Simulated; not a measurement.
**What a change does: single-point calculation on ZnO**

System: ZnO (Cm, 4 atoms in the cell).
Method of run 1: DFT, r2SCAN, dispersion d3bj, plane waves, PAW, no spin polarisation.

The structure derives from an entry of the Crystallography Open Database. Text and figures count atoms from 1; the logs count them from 0 in places.

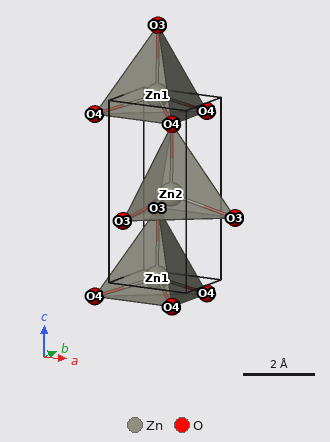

Figure 1. The structure as given in the input (polyhedral view of the cell of the calculation, seen slightly off an axis; polyhedra are completed across the faces of the cell; atoms are numbered from 1 in the order of the input).

### The input, run 1
```yaml
crystal:
  lattice:
    - [3.2493987239, 0.0, 0.0]
    - [-1.6246993619, 2.8140618419, 0.0]
    - [0.0, 0.0, 5.2038]
  atoms:
    - { symbol: Zn, position: [0.3248894502, 0.6624447251, -0.0014933007] }
    - { symbol: Zn, position: [0.6582227836, 0.3291113918, 0.4985066993] }
    - { symbol: O, position: [0.3333333333, 0.6666666667, 0.3821] }
    - { symbol: O, position: [0.6666666667, 0.3333333333, 0.8821] }
basis:
  ecutwfc: 650.0
kpoints:
  mp_grid: { grid: [12, 12, 6] }
hamiltonian:
  xc: r2scan
  dispersion: d3bj
scf:
  occupations: { method: gaussian, width: 0.05 }
output:
  forces: true
  eigenvalues: true
  stress: true
```

Launched with:
```bash
dft run input.yaml --threads 1 --pin off --max-ram 2560MiB --backend cpu --events-out ev --progress --plain --runs-dir out
```

Hardware: 1 thread of Intel Xeon @ 2.50GHz (Skylake/Cascade Lake), 189 GiB of memory available, shared host.

### Output, shortened to warnings, some set-up lines, iterations and results (run 1)
```
Warning: the engine holds no damping parameters fitted to this dispersion correction and functional, so the run takes those fitted to r2scan beside the three-body term, which d3bj leaves out (hamiltonian.dispersion, under Limitations)
Basis set: ecut = 650 eV, 1785 PW (Γ), exchange–correlation on 120×120×180 points (64 copies of the dense FFT grid, shifted against one another)
Symmetry: 2 space group operations
k-points: 242 of 864 (time reversal used)
Initial density: superposition of atomic densities (neutral atoms: chi_scale 0, normalization atom), corrected by the library's trained network
[...]
SCF iter   1: F=—  HF=-7790.259749 eV  |F-HF|=—  |Δ(HF+E_count)|=         —  Δρ=2.05e-2  dr2=9.67e-2  dr2_τ=9.62e-2  ethr=1.77e-3  ⟨swp⟩=5.4  Hψ=28777  notcnv=0
SCF iter   2: F=—  HF=-7790.282736 eV  |F-HF|=—  |Δ(HF+E_count)|=   2.30e-2  Δρ=5.25e-3  dr2=1.01e-2  dr2_τ=6.12e-4  ethr=2.69e-4  ⟨swp⟩=3.0  Hψ=13039  notcnv=0
SCF iter   3: F=—  HF=-7790.280046 eV  |F-HF|=—  |Δ(HF+E_count)|=   2.69e-3  Δρ=4.82e-3  dr2=5.44e-3  dr2_τ=2.04e-4  ethr=2.81e-5  ⟨swp⟩=2.0  Hψ=10164  notcnv=0
SCF iter   4: F=—  HF=-7790.278828 eV  |F-HF|=—  |Δ(HF+E_count)|=   1.22e-3  Δρ=6.79e-4  dr2=1.44e-4  dr2_τ=2.40e-5  ethr=1.51e-5  ⟨swp⟩=2.2  Hψ=9257  notcnv=0
SCF iter   5: F=—  HF=-7790.278904 eV  |F-HF|=—  |Δ(HF+E_count)|=   7.62e-5  Δρ=2.78e-4  dr2=2.30e-5  dr2_τ=1.66e-6  ethr=4.00e-7  ⟨swp⟩=2.6  Hψ=10453  notcnv=0
SCF iter   6: F=—  HF=-7790.278924 eV  |F-HF|=—  |Δ(HF+E_count)|=   1.95e-5  Δρ=4.83e-5  dr2=4.91e-7  dr2_τ=6.36e-8  ethr=6.40e-8  ⟨swp⟩=2.0  Hψ=9196  notcnv=0
SCF iter   7: F=—  HF=-7790.278925 eV  |F-HF|=—  |Δ(HF+E_count)|=   1.05e-6  Δρ=1.51e-5  dr2=1.13e-7  dr2_τ=4.97e-9  ethr=2.78e-10  ⟨swp⟩=6.5  Hψ=28759  notcnv=0
SCF iter   8: F=—  HF=-7790.278925 eV  |F-HF|=—  |Δ(HF+E_count)|=   5.19e-8  Δρ=1.46e-5  dr2=5.94e-8  dr2_τ=1.30e-9  ethr=2.78e-10  ⟨swp⟩=6.0  Hψ=27341  notcnv=0
SCF iter   9: F=-7790.278925 eV  HF=-7790.278925 eV  |F-HF|=5.30e-9  |Δ(HF+E_count)|=   4.47e-8  Δρ=3.77e-6  dr2=7.94e-9  dr2_τ=3.33e-10  ethr=1.65e-10  ⟨swp⟩=5.9  Hψ=26392  …
SCF 1 converged in 9 iterations: F = -7790.278925 eV  dr2 = 7.94e-9
SCF converged after 9 iterations
Free energy (F): -7790.278925 eV
Harris-Foulkes:  -7790.278925 eV  (|F-HF|=5.30e-9)
Internal energy: -7790.278925 eV  (E = F + TS)
E sigma→0 (E₀):  -7790.278925 eV
Fermi energy:    7.476082 eV
--- Per-component energies (eV) ---
  E_band       = 46.548891
  E_kinetic    = 612.555657
  E_local      = -4017.734607  (includes V_loc(G=0)·N_el)
  E_nonlocal   = 1342.706429
  E_hartree    = 1657.788733
  E_xc         = -392.635653
  E_vxc        = -315.594304  (∫ρ·V_xc dr)
  E_paw        = -4029.299428  (= ΣΔE_a)
  E_vpaw       = -910.110335  (= ΣTr[D̂ρ^β])
  E_aug_tail   = 0.000896  (compensation charges beyond the density's cutoff)
  E_vtau       = 19.148266  (kinetic-family band-sum trace: ∫τ·v_τ [+ j·A + Jᵃ·Aᵃ] dr)
  E_ewald      = -2962.808423
  E_disp       = -0.423408  (pairwise vdW)
  E_core_change = -0.429119  (= ΣΔE_core)
  E_smearing   = -0.000000  (= −TS)
  E_closure    = 0.000000  (closes the sum)
  Σ components = -7790.278925   (vs F -7790.278925, Δ=0.00e0)
--- Forces (eV/Å), atoms counted from 1 ---
  atom   1  Zn     0.16358345     0.09444495     0.08433656
  atom   2  Zn     0.14717491     0.08497147     0.08394142
  atom   3  O     -0.14660917    -0.08464484    -0.08400021
  atom   4  O     -0.16414598    -0.09476972    -0.08433914
  max |Σ_I F_I| component: 6.14e-5 eV/Å
--- Stress (GPa, compression-positive) ---
       -2.325257       0.028883       0.593728
        0.028883      -2.358608       0.342789
        0.593728       0.342789      -2.842269
  P = ⅓ Tr σ = -2.5087 GPa (-25.087 kbar)
```

Run 2 used a changed input.

### The two runs side by side

```csv
quantity,run 1,run 2
outcome,converged,converged
free energy per atom (eV),−1947.5697,−1947.4639
gap on the mesh (eV),1.23,1.23
pressure (GPa),−2.51,−1.05
largest force (eV/Å),0.207,0.208
SCF iterations,9,9
irreducible k-points,242,242
plane waves at Γ,1785,1785
wall time (shared host),3.4 min,3.6 min
```

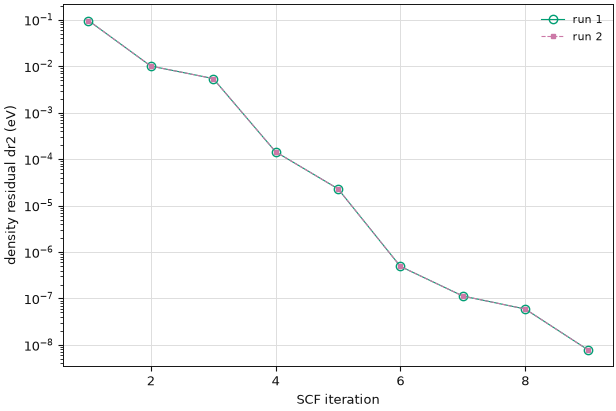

Figure 2. Convergence of the two runs: density residual dr2 against the SCF iteration. Run 1 takes 9 iterations in all, and run 2 takes 9.

What was changed in the input?

The change (lines with − go, lines with + come):
```diff
-  dispersion: d3bj
```

The total energies belong to different models, so their difference says nothing on which is more stable or more accurate. The pressure goes from −2.51 to −1.05 GPa. The dispersion correction adds attraction between all atoms, which pulls the cell inwards and lowers the pressure. The number of SCF iterations is the same.

### Output, shortened to warnings, some set-up lines, iterations and results (run 2)
```
Basis set: ecut = 650 eV, 1785 PW (Γ), exchange–correlation on 120×120×180 points (64 copies of the dense FFT grid, shifted against one another)
Symmetry: 2 space group operations
k-points: 242 of 864 (time reversal used)
Initial density: superposition of atomic densities (neutral atoms: chi_scale 0, normalization atom), corrected by the library's trained network
[...]
SCF iter   1: F=—  HF=-7789.836341 eV  |F-HF|=—  |Δ(HF+E_count)|=         —  Δρ=2.05e-2  dr2=9.67e-2  dr2_τ=9.62e-2  ethr=1.77e-3  ⟨swp⟩=5.4  Hψ=28777  notcnv=0
SCF iter   2: F=—  HF=-7789.859328 eV  |F-HF|=—  |Δ(HF+E_count)|=   2.30e-2  Δρ=5.25e-3  dr2=1.01e-2  dr2_τ=6.12e-4  ethr=2.69e-4  ⟨swp⟩=3.0  Hψ=13039  notcnv=0
SCF iter   3: F=—  HF=-7789.856637 eV  |F-HF|=—  |Δ(HF+E_count)|=   2.69e-3  Δρ=4.82e-3  dr2=5.44e-3  dr2_τ=2.04e-4  ethr=2.81e-5  ⟨swp⟩=2.0  Hψ=10164  notcnv=0
SCF iter   4: F=—  HF=-7789.855420 eV  |F-HF|=—  |Δ(HF+E_count)|=   1.22e-3  Δρ=6.79e-4  dr2=1.44e-4  dr2_τ=2.40e-5  ethr=1.51e-5  ⟨swp⟩=2.2  Hψ=9257  notcnv=0
SCF iter   5: F=—  HF=-7789.855496 eV  |F-HF|=—  |Δ(HF+E_count)|=   7.62e-5  Δρ=2.78e-4  dr2=2.30e-5  dr2_τ=1.66e-6  ethr=4.00e-7  ⟨swp⟩=2.6  Hψ=10453  notcnv=0
SCF iter   6: F=—  HF=-7789.855515 eV  |F-HF|=—  |Δ(HF+E_count)|=   1.95e-5  Δρ=4.83e-5  dr2=4.91e-7  dr2_τ=6.36e-8  ethr=6.40e-8  ⟨swp⟩=2.0  Hψ=9196  notcnv=0
SCF iter   7: F=—  HF=-7789.855516 eV  |F-HF|=—  |Δ(HF+E_count)|=   1.05e-6  Δρ=1.51e-5  dr2=1.13e-7  dr2_τ=4.97e-9  ethr=2.78e-10  ⟨swp⟩=6.5  Hψ=28759  notcnv=0
SCF iter   8: F=—  HF=-7789.855516 eV  |F-HF|=—  |Δ(HF+E_count)|=   5.19e-8  Δρ=1.46e-5  dr2=5.94e-8  dr2_τ=1.30e-9  ethr=2.78e-10  ⟨swp⟩=6.0  Hψ=27341  notcnv=0
SCF iter   9: F=-7789.855516 eV  HF=-7789.855516 eV  |F-HF|=5.30e-9  |Δ(HF+E_count)|=   4.47e-8  Δρ=3.77e-6  dr2=7.94e-9  dr2_τ=3.33e-10  ethr=1.65e-10  ⟨swp⟩=5.9  Hψ=26392  …
SCF 1 converged in 9 iterations: F = -7789.855516 eV  dr2 = 7.94e-9
SCF converged after 9 iterations
Free energy (F): -7789.855516 eV
Harris-Foulkes:  -7789.855516 eV  (|F-HF|=5.30e-9)
Internal energy: -7789.855516 eV  (E = F + TS)
E sigma→0 (E₀):  -7789.855516 eV
Fermi energy:    7.476082 eV
--- Per-component energies (eV) ---
  E_band       = 46.548891
  E_kinetic    = 612.555657
  E_local      = -4017.734607  (includes V_loc(G=0)·N_el)
  E_nonlocal   = 1342.706429
  E_hartree    = 1657.788733
  E_xc         = -392.635653
  E_vxc        = -315.594304  (∫ρ·V_xc dr)
  E_paw        = -4029.299428  (= ΣΔE_a)
  E_vpaw       = -910.110335  (= ΣTr[D̂ρ^β])
  E_aug_tail   = 0.000896  (compensation charges beyond the density's cutoff)
  E_vtau       = 19.148266  (kinetic-family band-sum trace: ∫τ·v_τ [+ j·A + Jᵃ·Aᵃ] dr)
  E_ewald      = -2962.808423
  E_core_change = -0.429119  (= ΣΔE_core)
  E_smearing   = -0.000000  (= −TS)
  E_closure    = 0.000000  (closes the sum)
  Σ components = -7789.855516   (vs F -7789.855516, Δ=0.00e0)
--- Forces (eV/Å), atoms counted from 1 ---
  atom   1  Zn     0.16356740     0.09443568     0.08461049
  atom   2  Zn     0.14715872     0.08496213     0.08421535
  atom   3  O     -0.14659298    -0.08463550    -0.08427413
  atom   4  O     -0.16412992    -0.09476046    -0.08461307
  max |Σ_I F_I| component: 6.14e-5 eV/Å
--- Stress (GPa, compression-positive) ---
       -0.870671       0.028884       0.593869
        0.028884      -0.904024       0.342871
        0.593869       0.342871      -1.382317
  P = ⅓ Tr σ = -1.0523 GPa (-10.523 kbar)
```

For run 1: Warnings: the dispersion correction has no parameters fitted for this combination and takes those fitted for r2SCAN with other terms.
